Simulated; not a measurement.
**Run report: GdSc₃Cl₄O₄, single-point calculation (part 2 of 2)**

Continued. System: GdSc₃Cl₄O₄ (Pmm2, 12 atoms in the cell). Method: DFT, PBEsol, plane waves, PAW, spin-polarised; cutoff 420 eV, 6×4×4 k-mesh, cold smearing of 0.005 eV, collinear spins. The structure derives from a Materials Project entry.

Geometry of the input (Å; fractional positions):
```
3.6424  0.0000  0.0000
0.0000  7.2716  0.0000
0.0000  0.0000  8.4479
Cl 0.0000  0.0000  0.3067
Cl 0.0000  0.5000  0.3068
Cl 0.5000  0.7403  0.6910
Cl 0.5000  0.2597  0.6910
Gd 0.0000  0.0000  0.8476
Sc 0.0000  0.5000  0.8875
Sc 0.5000  0.7515  0.1254
Sc 0.5000  0.2485  0.1254
O  0.5000  0.0000  1.0053
O  0.5000  0.5000  1.0036
O  0.0000  0.7444  1.0048
O  0.0000  0.2556  1.0048
```

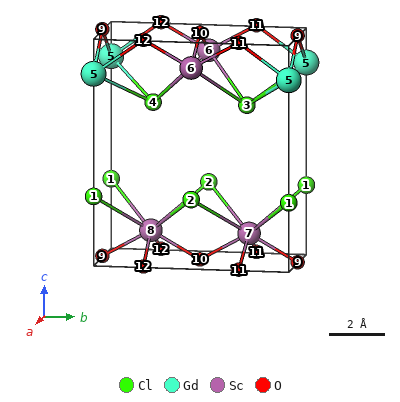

**Figure 1.** The input geometry (ball-and-stick view of the cell of the calculation, seen slightly off an axis; atoms are numbered from 1 in the order of the input). An atom can appear more than once, as a periodic image.

```
this state was not tested for a lower state beside it, because cold or Methfessel-Paxton smearing, or corrected tetrahedra, fill the levels in a way that the test cannot read (fill_not_monotonic; see scf.lower_state_search)
SCF converged after 26 iterations
Magnetization: 7.0000 μB (55.0000 up, 48.0000 down)
Absolute magnetization: 7.0263 μB (∫|ρ↑−ρ↓|, with the PAW one-centre terms)
Spin contamination: 0.0076 ħ² per cell (⟨S²⟩ above its minimum at these occupations)
Per-site moments (μB) at R_I (Å): [(0.0007213477995962113, 1.2324599099227618), (0.0003964678996570503, 1.2380723989435205), (-0.0001297581356352894, 1.2118588537159019), (-0.00012975813563583853, 1.2118588537159016), (6.774203158955751, 0.9308965787053635), (0.0009881140166868945, 0.8393884997538439), (0.00040493093504297476, 0.8549031903977394), (0.0004049309350427717, 0.8549031903977394), (0.006309729520237232, 0.8549031903977394), (0.0008440671140590566, 0.853343715384252), (0.003552907710666774, 0.8393884997538439), (0.0035529077106663674, 0.8393884997538439)]
Free energy (F): -22073.923646 eV
Harris-Foulkes:  -22073.923646 eV  (|F-HF|=9.11e-9)
Internal energy: -22073.923646 eV  (E = F + TS)
E sigma→0 (E₀):  -22073.923646 eV
Fermi energy:    6.685863 eV
Step filling:    the computed levels leave a gap of 3.2088 eV = 641.8 smearing widths at the electron count; against every level under it full and every level over it empty, smearing changes F+E_penalty+E_count by +0.00e0 meV and its σ→0 estimate by +0.00e0 meV
--- Per-component energies (eV) ---
  E_band       = -762.544694
  E_kinetic    = 2533.703443
  E_local      = -12315.760146  (includes V_loc(G=0)·N_el)
  E_nonlocal   = 840.205861
  E_hartree    = 5132.054017
  E_xc         = -1262.765701
  E_vxc        = -1505.221043  (∫ρ·V_xc dr)
  E_paw        = -12315.789103  (= ΣΔE_a)
  E_vpaw       = -579.593415  (= ΣTr[D̂ρ^β])
  E_aug_tail   = 0.010291  (compensation charges beyond the density's cutoff)
  E_ewald      = -4687.085436
  E_core_change = 1.503126  (= ΣΔE_core)
  E_smearing   = -0.000000  (= −TS)
  E_closure    = 0.000000  (closes the sum)
  Σ components = -22073.923646   (vs F -22073.923646, Δ=0.00e0)
--- Forces (eV/Å), atoms counted from 1 ---
  atom   1  Cl     0.00000000     0.00000000    -0.19415050
  atom   2  Cl     0.00000000     0.00000000    -0.19563051
  atom   3  Cl     0.00000000     0.04925286     0.20979525
  atom   4  Cl     0.00000000    -0.04925286     0.20979525
  atom   5  Gd     0.00000000     0.00000000     0.35753708
  atom   6  Sc     0.00000000     0.00000000     0.28646855
  atom   7  Sc     0.00000000    -0.00136460    -0.29196947
  atom   8  Sc     0.00000000     0.00136460    -0.29196947
  atom   9  O      0.00000000     0.00000000    -0.04721765
  atom  10  O      0.00000000     0.00000000     0.00042216
  atom  11  O      0.00000000     0.00175853    -0.02161788
  atom  12  O      0.00000000    -0.00175853    -0.02161788
  max |Σ_I F_I| component: 1.55e-4 eV/Å
--- Stress (GPa, compression-positive) ---
       -3.850110       0.000000       0.000000
        0.000000      -3.849983       0.000000
        0.000000       0.000000      -2.936565
  P = ⅓ Tr σ = -3.5456 GPa (-35.456 kbar)
--- Band table (eV; the first three rows and the last of 72) ---
  k-point 0 ↑: bands = ["-42.5929", "-42.5829", "-42.4206", "-37.3829", "-21.5371", "-21.4783", "-21.4359", "-21.2561", "-21.2531", "-21.2273", "-21.1854", "-21.1518", "-21.0867", "-15.2755", "-15.1310", "-14.7271", "-11.4041", "-10.6776", "-10.6712", "-10.5784", "-8.2481", "-8.0186", "-7.7920", "-7.5620", "1.1759", "1.5408", "1.5692", "1.7409", "1.9380", "2.2862", "2.3592", "2.3936", "2.4502", "2.4924", "2.9505", "3.0166", "3.0698", "3.1016", "3.1238", "3.3209", "3.3684", "3.4933", "3.9455", "4.0147", "4.0187", "4.0223", "4.1006", "4.3298", "4.3719", "4.3931", "4.4449", "4.8576", "5.0485", "5.0617", "5.0779", "9.2546", "9.4026", "9.5113", "9.5822", "9.6098", "9.9425", "10.0217", "10.0412", "10.0690", "10.4231", "10.7618", "10.9619", "11.2774"]
  k-point 1 ↑: bands = ["-42.5929", "-42.5829", "-42.4206", "-37.3829", "-21.5371", "-21.4783", "-21.4359", "-21.2561", "-21.2530", "-21.2273", "-21.1854", "-21.1518", "-21.0867", "-15.2755", "-15.1309", "-14.7271", "-11.4037", "-10.6776", "-10.6712", "-10.5782", "-8.2579", "-8.0185", "-7.7823", "-7.5614", "1.1200", "1.5410", "1.5700", "1.7749", "1.9707", "2.2616", "2.3392", "2.3934", "2.4499", "2.4508", "2.9755", "3.0072", "3.0690", "3.1015", "3.1167", "3.3209", "3.4255", "3.5952", "3.8501", "3.9963", "4.0035", "4.0137", "4.2127", "4.3307", "4.4084", "4.4315", "4.5294", "4.8602", "4.8670", "5.0298", "5.0428", "9.2545", "9.4098", "9.5274", "9.5716", "9.6191", "9.9580", "10.0186", "10.0346", "10.0679", "10.4577", "10.9555", "11.0211", "11.2767"]
  k-point 2 ↑: bands = ["-42.5929", "-42.5829", "-42.4206", "-37.3829", "-21.5371", "-21.4783", "-21.4359", "-21.2561", "-21.2530", "-21.2273", "-21.1854", "-21.1518", "-21.0867", "-15.2756", "-15.1309", "-14.7271", "-11.4033", "-10.6777", "-10.6711", "-10.5779", "-8.2673", "-8.0185", "-7.7730", "-7.5608", "1.0686", "1.5412", "1.5706", "1.8162", "2.0110", "2.2195", "2.3291", "2.3931", "2.4008", "2.4497", "2.9892", "2.9978", "3.0682", "3.1014", "3.1109", "3.3209", "3.4061", "3.8065", "3.8612", "3.9871", "3.9955", "4.0044", "4.2943", "4.3316", "4.4438", "4.4672", "4.5428", "4.6182", "4.8631", "5.0094", "5.0219", "9.2543", "9.4140", "9.5445", "9.5689", "9.6277", "9.9740", "10.0155", "10.0281", "10.0667", "10.4818", "10.9493", "11.2760", "11.3425"]
  k-point 35 ↓: bands = ["-42.5790", "-42.5784", "-42.4137", "-34.3338", "-21.5232", "-21.4924", "-21.4775", "-21.4053", "-21.3298", "-21.3167", "-21.1890", "-21.1517", "-21.1455", "-13.8617", "-13.1999", "-13.0147", "-10.7857", "-10.3993", "-10.2640", "-9.8684", "-8.0523", "-7.8444", "-7.5401", "-7.4340", "1.1930", "1.3844", "1.4264", "1.6420", "2.2795", "2.3320", "2.3385", "2.4479", "3.1206", "3.1337", "3.3730", "3.5723", "3.6020", "3.6552", "3.8370", "3.9353", "4.0613", "4.0699", "4.1064", "4.2031", "4.3113", "4.4276", "4.5950", "4.7027", "8.2965", "8.3294", "8.3471", "8.3616", "8.3918", "8.4544", "8.5309", "9.2634", "9.2730", "9.4672", "9.9108", "9.9781", "9.9841", "10.2071", "10.3200", "10.3202", "10.4650", "10.6910", "10.6987", "11.5685"]
```

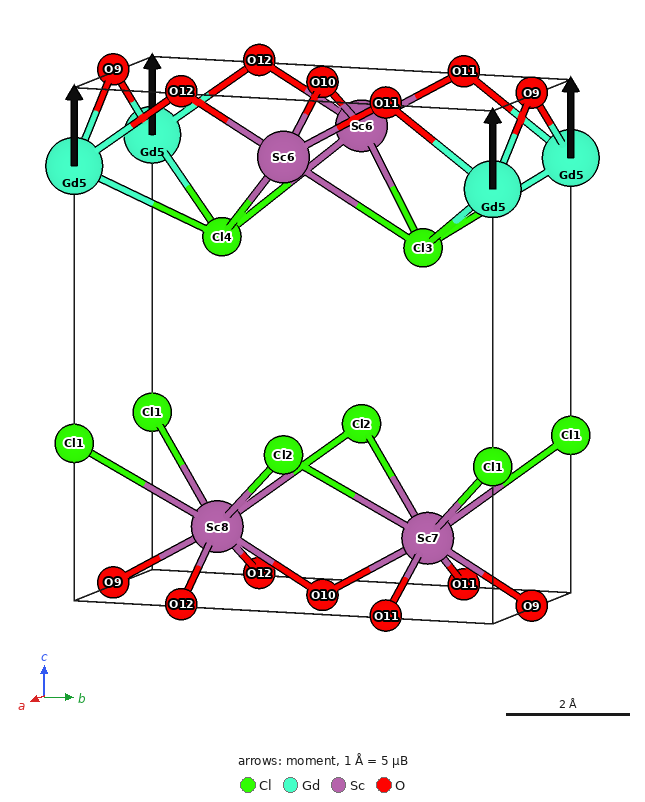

**Figure 2.** Magnetic moments of the sites as black arrows (ball-and-stick view of the cell of the calculation, seen slightly off an axis; atoms are numbered from 1 in the order of the input); small moments hardly show. The run is collinear, so the axis drawn is arbitrary. Site moments: Gd5 (6.77 μB). They are counted near the atoms and needn't add up to the moment of the cell.

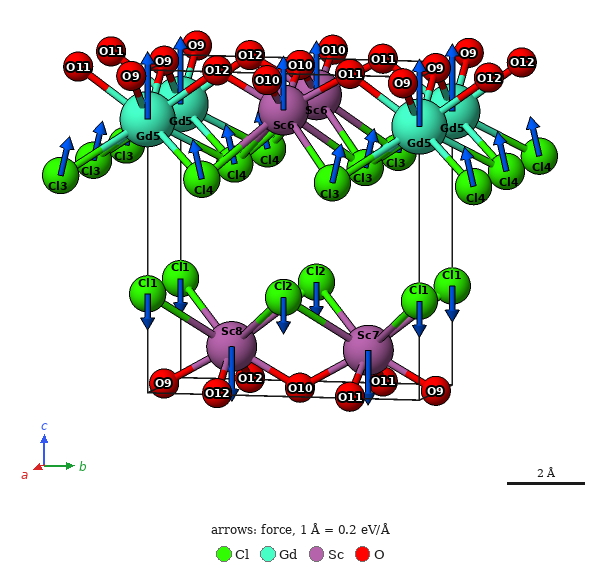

**Figure 3.** Forces on the atoms as blue arrows (ball-and-stick view of the cell of the calculation, seen slightly off an axis; bonded neighbours outside the cell are drawn too; atoms are numbered from 1 in the order of the input); the smallest are left out. The largest act on Gd5 (0.36 eV/Å); all 3 Sc atoms (0.29 eV/Å); Cl3, Cl4 (0.22 eV/Å); Cl1, Cl2 (0.20 eV/Å). The geometry is not a stationary point of this energy.

### Results in brief

- outcome: converged
- space group (tolerance 0.01 Å): Pmm2 (25)
- electrons treated: 103
- free energy: −22073.9236 eV
- Fermi energy: 6.686 eV
- gap on the k-point mesh: 3.21 eV
- net moment of the cell: 7.00 μB
- integrated absolute moment: 7.03 μB
- pressure: −3.55 GPa
- largest force (length of the vector): 0.358 eV/Å
- hardware: 8 threads of Arm Neoverse V2, 24 GiB of memory available, shared host
- wall time: 30 s (CPU time 3.9 min)
- peak memory: 1.3 GiB

### Remarks

Settings noted for this run: hamiltonian.xc set to pbesol (from pbe); scf.occupations.method set to cold (from gaussian); scf.occupations.width set to 0.005 (from 0.02). The program warns: no lower state was ruled out. Semilocal DFT without U tends to delocalise the f electrons of such compounds and to underestimate the gap.
